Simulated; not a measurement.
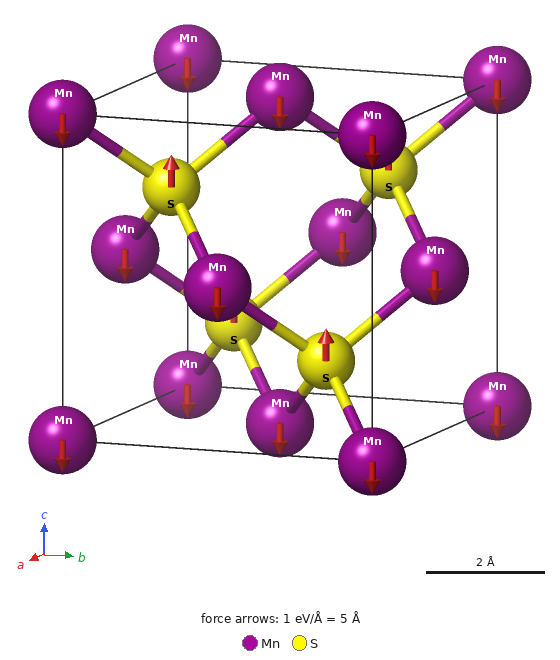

A changed version of solid MnS (built on the MnS-type type), with the computed forces as red arrows. Besides, the cell is strained by +1.0 % along [1 −1 0], −1.0 % along [1 1 0], none along the third axis (volume 0.0 %). Style: ball-and-stick. Shown: the conventional cell (4 times the calculation's cell), slightly off an axis. Lengths and directions refer to the drawn axes.

Method: DFT PBE, spin-orbit coupling, plane waves, PAW. Set-up: plane-wave cutoff 420 eV; k-point mesh 10 × 10 × 10; occupations gaussian; smearing width 0.05 eV; spin-orbit.

How do the forces relate to the distortion?

The atoms keep their fractional coordinates. No relaxation follows. Some distances before and after: Mn–S 2.444 → 2.428 to 2.461 Å. The space group (tolerance 0.01 Å) goes from F-43m (No. 216) to Imm2 (No. 44). It costs 1.3 meV per atom. Pressure: 0.0 GPa before, 0.0 GPa after. The principal stresses (compression positive) are 1.0 GPa along [1 1 0], −0.9 GPa along [1 −1 0], none along the third axis. The largest forces, 0.11 eV/Å, act on Mn and S; on the S atom it points along +c. The absolute magnetisation stays at 4.97 μB per cell.

Run times: of two timed runs behind this (PBE single point with spin-orbit coupling; inputs of 2 atoms), the shorter took 17 s of wall time and the longer 64 s, on 4 threads of Arm Neoverse V2. Launch command: `dft run input.yaml --threads 4 --pin off --max-ram 7168MiB --backend cpu --events-out ev --progress --plain --runs-dir out`. The hosts were shared with other jobs. The program was a development build.
